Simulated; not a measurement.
Input

```
crystal:
  lattice:
    - [4.0495347743, 0.0, 0.0]
    - [-2.0247673871, 3.506999988, 0.0]
    - [0.0, 0.0, 26.3769493118]
  atoms:
    - { symbol: As, position: [0.3333333333, 0.6666666667, 0.1516475599] }
    - { symbol: Ga, position: [0.6666666667, 0.3333333333, 0.183479537] }
    - { symbol: As, position: [0.6666666667, 0.3333333333, 0.278149115] }
    - { symbol: Ga, position: [0.3333333333, 0.6666666667, 0.3099810921] }
    - { symbol: As, position: [0.3333333333, 0.6666666667, 0.40641236] }
    - { symbol: Ga, position: [0.6666666667, 0.3333333333, 0.4367072904] }
    - { symbol: As, position: [0.6666666667, 0.3333333333, 0.5355941008] }
    - { symbol: Ga, position: [0.3333333333, 0.6666666667, 0.5640132654] }
    - { symbol: C, position: [0.4444444444, 1.1111111111, 0.6040586744], spin: 2.0 }
basis:
  ecutwfc: 420
kpoints:
  mp_grid: { grid: [9, 9, 1] }
hamiltonian:
  xc: pbe
  pseudopotentials: { kind: paw, paw: { folder: soft_1 } }
scf:
  occupations: { method: gaussian, width: 0.05 }
output:
  forces: true
  eigenvalues: true
  populations: true
  write_density: true
  write_potential: true
  elf: true
  volumetric_format: npy
magnetization:
  spin_polarized: true
relax:
  adjacent_minimum: "off"
  f_tol: 0.025
  max_steps: 16
  constraints: [{ sites: [0, 1, 2, 3, 4, 5, 6, 7] }, { sites: [8], fix: xy }]
efield:
  axis: 3
  dipole_correction: true
  ramp_width: 0.04
```

Launched as:

```sh
dft run input.yaml --threads 4 --pin off --max-ram 12288MiB --backend cpu --events-out ev --progress --plain --runs-dir out
```

The fields are those of the run's last geometry, not of the input's.

A point of a scan over the structure, not its minimum; not relaxed (largest force 1.9 eV/Å); PAW files of the earlier set (soft_1); the program warned that a starting moment wasn't kept; spin-polarised.

Method: DFT PBE, scalar-relativistic, plane waves, PAW.

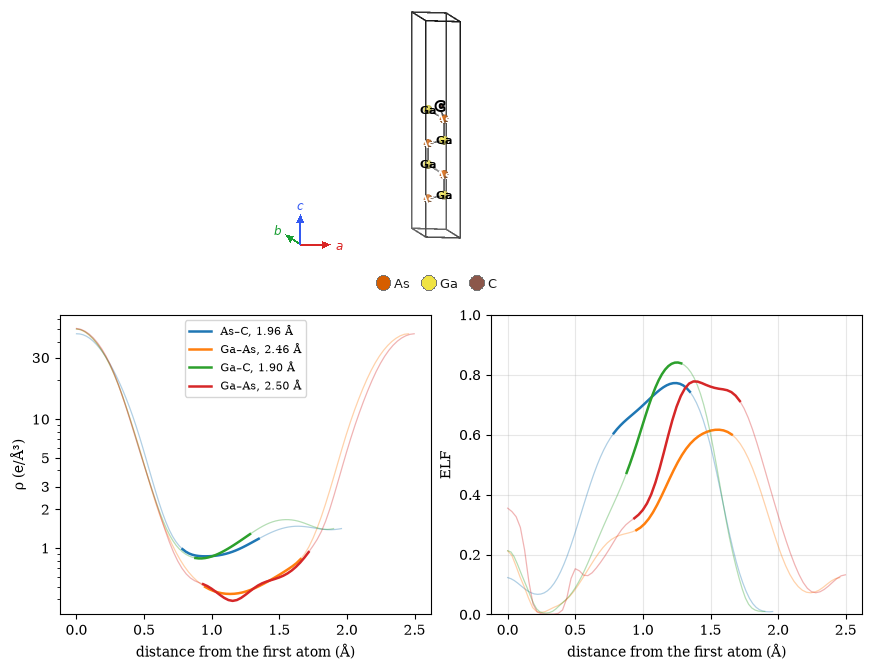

Ga₄As₄C (slab). Valence pseudo-density and electron localisation function along straight lines between neighbouring atoms. Thin, pale parts lie inside the atomic spheres. The structure is drawn too.

In a PAW calculation such maps are meaningful between the atoms, not at the nuclei.

**Compare the contacts.**

As–C (1.96 Å): ρ at the midpoint is about 0.86 e/Å³; the ELF peaks at about 0.75 between the atoms.
Ga–As (2.46 Å): ρ is about 0.45 e/Å³ halfway; the ELF is about 0.50 at the midpoint.
Ga–C (1.90 Å): ρ at the midpoint is about 0.84 e/Å³; the ELF peaks at about 0.85 in the valence shell of C, 0.6 Å from its nucleus, and is about 0.55 at the midpoint.
Ga–As (2.50 Å): ρ is about 0.43 e/Å³ halfway; the ELF peaks at about 0.80 between the atoms.

Time and hardware: the PBE relaxation behind this (9 atoms in its input) took 4.1 min of wall time on 4 threads of Intel Xeon 6975P-C (Granite Rapids), with a peak memory of 2 GiB. The host was shared, and the program was a development build.
